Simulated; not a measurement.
**Run report: Sn$_{4}$HO, single-point calculation**

Sn$_{4}$HO (slab, 6 atoms in the cell), computed with DFT, LDA, plane waves, PAW, no spin polarisation.

The structure derives from an entry of the Crystallography Open Database. Figures and captions count atoms from 1; the log counts them from 0 in places.

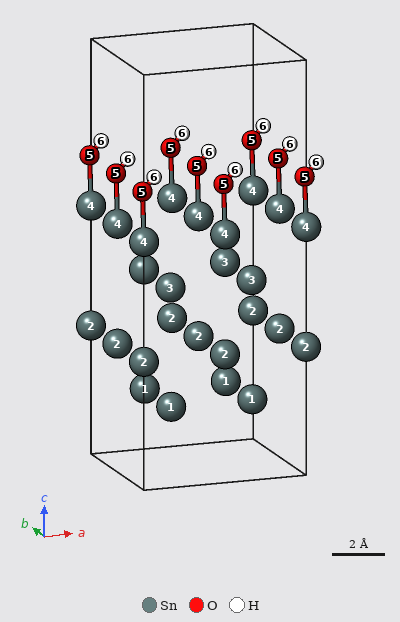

The structure as given in the input (ball-and-stick view of the 2 × 2 repeat of the cell, with the vacuum cut short, seen slightly off an axis; atoms are numbered from 1 in the order of the input). An atom can appear more than once, as a periodic image.

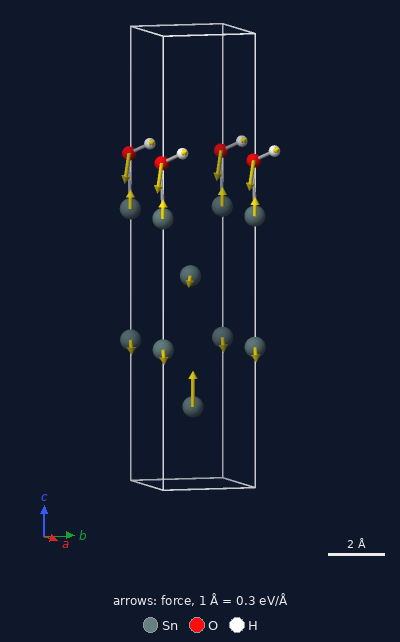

Forces on the atoms as yellow arrows (ball-and-stick view of the cell of the calculation, with the vacuum cut short, seen slightly off an axis). The largest act on Sn1 (0.39 eV/Å); O5 (0.34 eV/Å); Sn4 (0.21 eV/Å); Sn2 (0.17 eV/Å), among others. Atoms are counted from 1 in the order of the input and aren't labelled in the picture. The geometry is not a stationary point of this energy.

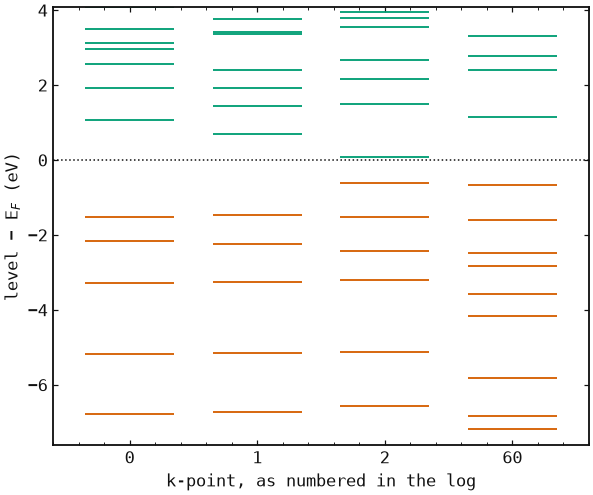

Kohn–Sham levels near the Fermi level (dotted) at the few k-points that the log prints; levels within 0.02 eV of each other stand side by side. The system is metallic on the full mesh.

The input and output of the run follow.

### Input
```yaml
crystal:
  lattice:
    - [3.4135078666, 0.0, 0.0]
    - [0.3483379104, 3.3956879502, 0.0]
    - [0.0, 0.0, 26.7417357796]
  atoms:
    - { symbol: Sn, position: [0.5, 0.5, 0.3178552084] }
    - { symbol: Sn, position: [0.0, 0.0, 0.4033861283] }
    - { symbol: Sn, position: [0.483991075, 0.4788850364, 0.4950897905] }
    - { symbol: Sn, position: [0.00121387, -0.0039626618, 0.5810507098] }
    - { symbol: O, position: [-0.0203695685, -0.0084822412, 0.6558806213] }
    - { symbol: H, position: [0.1741877521, 0.1475342167, 0.6709158249] }
basis:
  ecutwfc: 420
  ecutrho_ratio: 12
kpoints:
  mp_grid: { grid: [11, 11, 1] }
hamiltonian:
  xc: lda
scf:
  occupations: { method: gaussian, width: 0.1 }
output:
  forces: true
  eigenvalues: true
efield:
  axis: 3
  dipole_correction: true
  ramp_width: 0.04
```

Run as:
```bash
dft run input.yaml --threads 2 --pin off --max-ram 5120MiB --backend cpu --events-out ev --progress --plain --runs-dir out
```

### What the program printed
```
Engine: dft, aarch64-unknown-linux-gnu
Pseudopotentials: kind: paw
Pseudopotential: Sn, paw, valence charge 14, recommended cutoff 420 eV (normal), Sn.paw
Pseudopotential: O, paw, valence charge 6, recommended cutoff 420 eV (normal), O.paw
Pseudopotential: H, paw, valence charge 1, recommended cutoff 420 eV (normal), H.paw
Functional definition: SPW92
  exchange = slater_x
  correlation = pw_c
Crystal: 6 atoms, lattice volume = 309.969 Å³
Basis set: ecut = 420 eV, 6107 PW (Γ)
Bands: 38, of which v1, the nominal top of the filled ones, is band 32 counted from 1 (31 counted from 0)
Symmetry: 1 space group operations
Space group: P1 (ITA 1), of the structure as read, at distance tolerance 6.8e-5 Å
k-points: 61 of 121 (time reversal used)
Non-local potential: Sn, projectors of the file, l = 0: 2, l = 1: 2, l = 2: 2, l = 3: 2
Non-local potential: O, projectors of the file, l = 0: 2, l = 1: 2, l = 2: 1
Non-local potential: H, projectors of the file, l = 0: 2, l = 1: 1
PAW form: soft (Blöchl's): semilocal exchange-correlation on the pseudo side does not see the compensation charge
PAW frozen core: Sn, regenerated for the run's functional, and the local potential with it (the file was generated under x = pbe(κ = 0.804, μ = 0.2195149727645171), c = pbe(β = 0.06672455060314922))
PAW frozen core: O, regenerated for the run's functional, and the local potential with it (the file was generated under x = pbe(κ = 0.804, μ = 0.2195149727645171), c = pbe(β = 0.06672455060314922))
PAW one-centre angular grid: Sn, 590 points (default); XC on 64 Gauss nodes
PAW one-centre angular grid: O, 110 points (default); XC on 64 Gauss nodes
PAW one-centre angular grid: H, 110 points (default); XC on 64 Gauss nodes
Initial density: superposition of atomic densities (neutral atoms: chi_scale 0, normalization atom), corrected by the library's trained network
Initial wavefunctions: pseudopotential atomic-orbital guess
Functional: x = slater, c = lda
SCF iter   1: F=—  HF=-24087.523368 eV  |F-HF|=—  |Δ(HF+E_count)|=         —  Δρ=5.34e-3  dr2=1.75e-1  ethr=1.77e-3  p=-0.054 e·Å  D=-3.18e-2 V/Å  ΔV_dip=0.85 eV  dr2_dipole=5.80e-2  V_vac-E_F(+/−)=5.21/4.36 eV  ⟨swp⟩=8.4  Hψ=10340  notcnv=0
efield: sawtooth ramp at fractional position 0.9744 (placed from the atoms, in the widest stretch of the axis that holds none; the zero of the levels goes with the place), width 0.0400; the density the first Hamiltonian is built on has a dipole p = -0.054 e·Å; the dipole correction subtracts the counter field D = -3.18e-2 V/Å, which shifts the + side's vacuum level by +0.85 eV against the − side's; the planar-averaged density in the ramp window peaks in size at 4.2e-6 e/Å³
preconditioner: auto → LDOS  [metal: Δε(μ)=0.006 eV  Ē_g=18.049 eV  σ=0.100 eV  W_gap=0.03  n_scr=52 (ndim 8)  ℏωp=16.7 eV  f_vac=0.548  D(μ)=3.07/eV (n_scr^D=10)  β→1.0]
SCF iter   2: F=—  HF=-24087.509305 eV  |F-HF|=—  |Δ(HF+E_count)|=   1.41e-2  Δρ=3.17e-3  dr2=2.70e-2  ethr=2.78e-4  p=-0.093 e·Å  D=-5.42e-2 V/Å  ΔV_dip=1.45 eV  dr2_dipole=3.90e-4  V_vac-E_F(+/−)=5.70/4.25 eV  ⟨swp⟩=2.1  Hψ=5040  notcnv=0  defer=88
SCF iter   3: F=—  HF=-24087.500608 eV  |F-HF|=—  |Δ(HF+E_count)|=   8.70e-3  Δρ=1.29e-3  dr2=8.39e-3  ethr=4.29e-5  p=-0.086 e·Å  D=-5.02e-2 V/Å  ΔV_dip=1.34 eV  dr2_dipole=2.18e-3  V_vac-E_F(+/−)=5.56/4.22 eV  ⟨swp⟩=2.2  Hψ=4461  notcnv=0  defer=88
SCF iter   4: F=—  HF=-24087.499179 eV  |F-HF|=—  |Δ(HF+E_count)|=   1.43e-3  Δρ=3.89e-4  dr2=9.48e-4  ethr=1.33e-5  p=-0.090 e·Å  D=-5.27e-2 V/Å  ΔV_dip=1.41 eV  dr2_dipole=3.05e-4  V_vac-E_F(+/−)=5.61/4.20 eV  ⟨swp⟩=2.0  Hψ=4034  notcnv=0  defer=88
SCF iter   5: F=—  HF=-24087.498992 eV  |F-HF|=—  |Δ(HF+E_count)|=   1.87e-4  Δρ=9.82e-5  dr2=7.67e-5  ethr=1.50e-6  p=-0.092 e·Å  D=-5.35e-2 V/Å  ΔV_dip=1.43 eV  dr2_dipole=2.38e-5  V_vac-E_F(+/−)=5.62/4.19 eV  ⟨swp⟩=2.9  Hψ=4249  notcnv=0  defer=88
SCF iter   6: F=—  HF=-24087.499002 eV  |F-HF|=—  |Δ(HF+E_count)|=   9.97e-6  Δρ=1.69e-5  dr2=2.83e-6  ethr=1.22e-7  p=-0.092 e·Å  D=-5.38e-2 V/Å  ΔV_dip=1.44 eV  dr2_dipole=6.56e-7  V_vac-E_F(+/−)=5.62/4.18 eV  ⟨swp⟩=2.0  Hψ=2786  notcnv=0  defer=83
SCF iter   7: F=—  HF=-24087.499002 eV  |F-HF|=—  |Δ(HF+E_count)|=   3.14e-8  Δρ=6.66e-6  dr2=2.00e-7  ethr=4.50e-9  p=-0.092 e·Å  D=-5.39e-2 V/Å  ΔV_dip=1.44 eV  dr2_dipole=5.74e-9  V_vac-E_F(+/−)=5.62/4.18 eV  ⟨swp⟩=2.0  Hψ=2891  notcnv=0  defer=83
SCF iter   8: F=-24087.499002 eV  HF=-24087.499002 eV  |F-HF|=8.00e-9  |Δ(HF+E_count)|=   1.40e-9  Δρ=1.53e-6  dr2=1.94e-8  ethr=1.59e-10  p=-0.092 e·Å  D=-5.39e-2 V/Å  ΔV_dip=1.44 eV  dr2_dipole=2.25e-10  V_vac-E_F(+/−)=5.62/4.18 eV  ⟨swp⟩=12.7  Hψ=11298  notcnv=0
SCF 1 converged in 8 iterations: F = -24087.499002 eV  dr2 = 1.94e-8
  greatest PAW one-centre occupation: 0.993 electrons in one spin orbital (limit 2), on the Sn atom at site 3 (counted from 0), in its partial waves of l = 2
SCF converged after 8 iterations
Free energy (F): -24087.499002 eV
Harris-Foulkes:  -24087.499002 eV  (|F-HF|=8.00e-9)
Internal energy: -24087.483108 eV  (E = F + TS)
E sigma→0 (E₀):  -24087.491055 eV
Entropy (-TS):   -0.015894 eV (-2.649 meV/atom)
Fermi energy:    0.838626 eV
Dipole field:    D = -0.053889 V/Å  (p = -0.092312 e·Å, saw-weighted, corrected)
Work function:   Φ+ = 5.6227 eV   Φ− = 4.1816 eV
Levels:          The Fermi level and band energies are counted from a zero that moves with the ramp; work functions are not
--- Per-component energies (eV) ---
  E_band       = -938.088546
  E_kinetic    = 933.113614
  E_local      = -54169.240800  (includes V_loc(G=0)·N_el)
  E_nonlocal   = -61.411801
  E_hartree    = 27152.840808
  E_xc         = -1595.652457
  E_vxc        = -496.322676  (∫ρ·V_xc dr)
  E_paw        = -16120.980495  (= ΣΔE_a)
  E_vpaw       = -1447.911275  (= ΣTr[D̂ρ^β])
  E_aug_tail   = 0.000001  (compensation charges beyond the density's cutoff)
  E_efield     = 0.002487  (sawtooth field / dipole correction)
  E_vefield    = -1.979039  (∫n·V_field dr)
  E_ewald      = 19772.049021
  E_core_change = 1.796514  (= ΣΔE_core)
  E_smearing   = -0.015894  (= −TS)
  E_closure    = 0.000000  (closes the sum)
  Σ components = -24087.499002   (vs F -24087.499002, Δ=0.00e0)
--- Forces (eV/Å), atoms counted from 1 ---
  atom   1  Sn     0.00076435     0.00160321     0.39277747
  atom   2  Sn     0.00946187     0.00970203    -0.16853676
  atom   3  Sn    -0.00904421    -0.01806813    -0.13456880
  atom   4  Sn    -0.00265080     0.00475584     0.21083468
  atom   5  O     -0.04736801    -0.03389757    -0.33643700
  atom   6  H      0.04885845     0.03590223     0.03546163
  max |Σ_I F_I| component: 4.69e-4 eV/Å
--- Band table (eV; the first three rows and the last of 61) ---
  k-point 0: bands = ["-20.8955", "-20.8206", "-20.7717", "-20.7547", "-20.7182", "-20.7124", "-20.6888", "-20.6823", "-20.6686", "-20.6443", "-20.6417", "-20.6077", "-20.5920", "-20.5515", "-20.5504", "-20.5211", "-20.5066", "-20.4938", "-20.4884", "-20.4629", "-17.9304", "-10.0134", "-9.1460", "-7.4813", "-5.9443", "-4.3474", "-2.4432", "-1.3337", "-0.6846", "1.8942", "2.7528", "3.4117", "3.7890", "3.9479", "4.3455", "4.9116", "5.6810", "5.7935"]
  k-point 1: bands = ["-20.8926", "-20.8132", "-20.7692", "-20.7545", "-20.7208", "-20.7052", "-20.6860", "-20.6808", "-20.6657", "-20.6424", "-20.6375", "-20.6083", "-20.5921", "-20.5532", "-20.5524", "-20.5226", "-20.5087", "-20.4957", "-20.4894", "-20.4666", "-17.9203", "-9.9031", "-9.0396", "-7.3988", "-5.8902", "-4.3281", "-2.4185", "-1.4092", "-0.6366", "1.5449", "2.2850", "2.7723", "3.2506", "4.1917", "4.2501", "4.5954", "5.1751", "5.8688"]
  k-point 2: bands = ["-20.8853", "-20.7979", "-20.7590", "-20.7546", "-20.7255", "-20.6959", "-20.6900", "-20.6606", "-20.6580", "-20.6367", "-20.6288", "-20.6087", "-20.5919", "-20.5585", "-20.5522", "-20.5285", "-20.5133", "-20.5033", "-20.4905", "-20.4747", "-17.8929", "-9.5727", "-8.7232", "-7.1654", "-5.7396", "-4.2849", "-2.3743", "-1.5839", "-0.6894", "0.2260", "0.9131", "2.3283", "3.0025", "3.4954", "4.3819", "4.6401", "4.7884", "5.5567"]
  k-point 60: bands = ["-20.8622", "-20.7781", "-20.7692", "-20.7379", "-20.7252", "-20.6884", "-20.6636", "-20.6526", "-20.6366", "-20.6171", "-20.6042", "-20.5926", "-20.5876", "-20.5701", "-20.5350", "-20.5333", "-20.5230", "-20.5040", "-20.4927", "-20.4817", "-17.7836", "-7.2055", "-6.8193", "-6.3448", "-5.9882", "-4.9870", "-3.3238", "-2.7345", "-1.9906", "-1.6412", "-0.7548", "0.1635", "1.9928", "3.2337", "3.6122", "4.1476", "4.9754", "5.7376"]
```

### Results in brief

```csv
quantity,value
outcome,converged
electrons treated,63
free energy,−24087.4990 eV
Fermi energy,0.839 eV
gap on the k-point mesh,none (metallic)
largest force (length of the vector),0.393 eV/Å
hardware,"2 threads of Arm Neoverse V2, 24 GiB of memory available, shared host"
wall time,27 s (CPU time 53 s)
peak memory,1 GiB
```

### Notes

Settings noted for this run: kpoints.mp_grid.grid set to [11, 11, 1] (from [9, 9, 1]); basis.ecutrho_ratio set to 12; hamiltonian.xc set to lda (from pbesol). The cell holds an odd number of electrons but the run has no spin polarisation.
